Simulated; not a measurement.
System: MgI₂, space group P-3m1 (No. 164).

Structure:
```
CELL_PARAMETERS angstrom
4.15370 0.00000 0.00000
-2.07685 3.59721 0.00000
0.00000 0.00000 6.86200
ATOMIC_POSITIONS crystal
Mg 0.00000 0.00000 0.00000
I 0.33333 0.66667 0.75763
I 0.66667 0.33333 0.24237
```

Method: deformation of a crystal at fixed volume, lengths along the axis scaled against those across it, fractional coordinates fixed, by plane-wave density functional theory with PAW datasets, free energies less that of the undisturbed cell, pressure positive in compression; scalar-relativistic. Level: PBE, no spin polarisation.

```tsv
setting	value
wave cutoff	420 eV
k mesh	6×6×4
occupations	Gaussian
smearing width	0.05 eV
k shift	(0, 0, 0) (mesh steps)
start	as given
path	axial
axis direction	(0, 0, 1) (Cartesian unit vector)
```

Predict the energy change and pressure against relative axial ratio. The relative axial ratio takes the values 0.80, 0.85, 0.92, 0.96, 1.00, 1.05, 1.10, 1.20, 1.30.

The energy change is 93 meV/atom at relative axial ratio 0.80 and 178 meV/atom at 1.30; the lowest computed point is at relative axial ratio 1.00 (0 meV/atom), in a single well. The pressure rises from 1.163 GPa at relative axial ratio 0.80 to 2.119 GPa at 1.30.

```tsv
axial ratio relative to the start	energy change (meV/atom)	pressure (GPa)
0.80	93	1.163
0.85	54	1.195
0.92	17	1.220
0.96	5	1.239
1.00	0	1.269
1.05	4	1.327
1.10	18	1.414
1.20	78	1.688
1.30	178	2.119
```

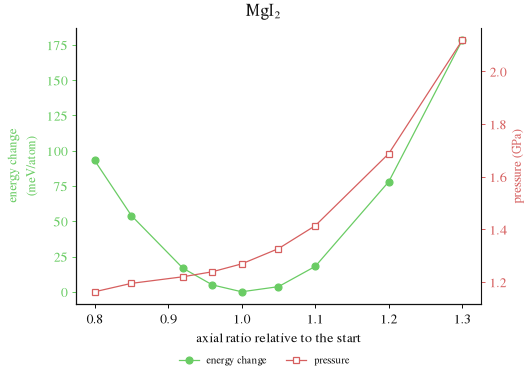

Note: reference crystal is not relaxed; the atomic fractions, and in a volume scan the shape, are frozen while scaling, which makes layered, chain and framework solids too stiff.

Run times: 9 of the runs behind this (PBE single point; inputs of 3 atoms) took 4.2 to 5.9 s of wall time each (median 5.3 s), on one thread of Arm Neoverse V1. Launch command: `dft run input.yaml --threads 1 --pin off --max-ram 2560MiB --backend cpu --events-out ev --progress --plain --runs-dir out`. The hosts were shared with other jobs. The program was a development build.
